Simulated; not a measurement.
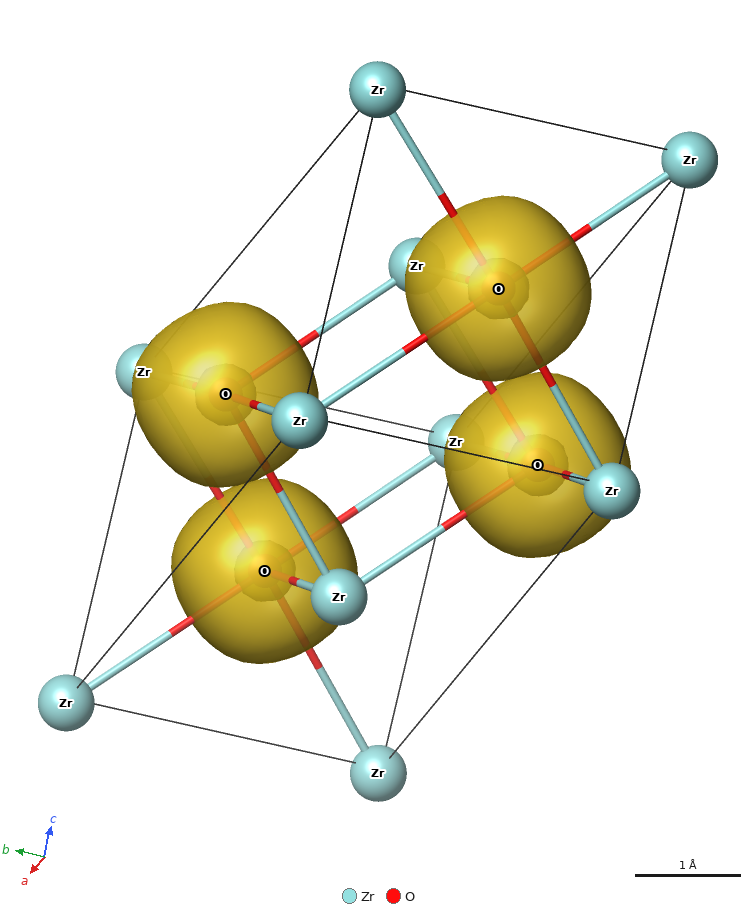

Figure 1: ZrO. Isosurface of the ELF at 0.6 (yellow), seen at an oblique angle. Core shells and regions of very low density are left out. Sticks mark near contacts.

Space group P1; changed on purpose from its base cell (atoms moved at random by about 0.1 A); not relaxed (largest force 0.5 eV/Å); computed pressure about −8 GPa in this cell.

Theory: Kohn-Sham DFT of a periodic cell, PBE with D3(BJ), spin-orbit coupling, built-in PAW.

In a PAW calculation such maps are meaningful between the atoms, not at the nuclei.

Input file:

```
crystal:
  lattice:
    - [0.0, 2.31, 2.31]
    - [2.31, 0.0, 2.31]
    - [2.31, 2.31, 0.0]
  atoms:
    - { symbol: Zr, position: [-0.024127, 0.008504, 0.008557] }
    - { symbol: O, position: [0.499053, 0.496108, 0.490956] }
hamiltonian:
  xc: pbe
  pseudopotentials: { kind: paw_fr }
  dispersion: d3bj
magnetization:
  noncollinear: true
  spin_orbit: true
kpoints:
  mp_grid: { grid: [10, 10, 10] }
scf:
  occupations: { method: methfessel_paxton, width: 0.1 }
output:
  forces: true
  stress: true
  eigenvalues: true
  write_density: true
  write_potential: true
  elf: true
  volumetric_format: npy
```

Command:

```sh
dft run input.yaml --threads 1 --pin off --max-ram 2560MiB --backend cpu --events-out ev --progress --plain --runs-dir out
```

Below, planes, directions and counts refer to the standardised cell (a = 5.66 Å, b = 3.27 Å, c = 3.27 Å, α = 90.00°, β = 125.26°, γ = 90.00°).

**Where are the electrons localised?**

At this value the surface marks out two regions wrapped around O (the valence shell of each), counted in one cell of 4 atoms. Any copies at cell faces, edges or corners count once. Along the contacts the grid gives the following. Zr–O (2.24 Å): the ELF peaks at about 0.80 in the valence shell of O, 0.6 Å from its nucleus, and drops to about 0.10 between the two atoms (no localised pair shows between them). Zr–O (2.29 Å): the ELF peaks at about 0.80 in the valence shell of O, 0.6 Å from its nucleus, and drops to about 0.10 between the two atoms; no localised pair shows between them.

Cost: the run behind this (2 atoms in its input) took 55 s of wall time on one thread of Intel Xeon 6975P-C (Granite Rapids). The host was shared, and the program was a development build.
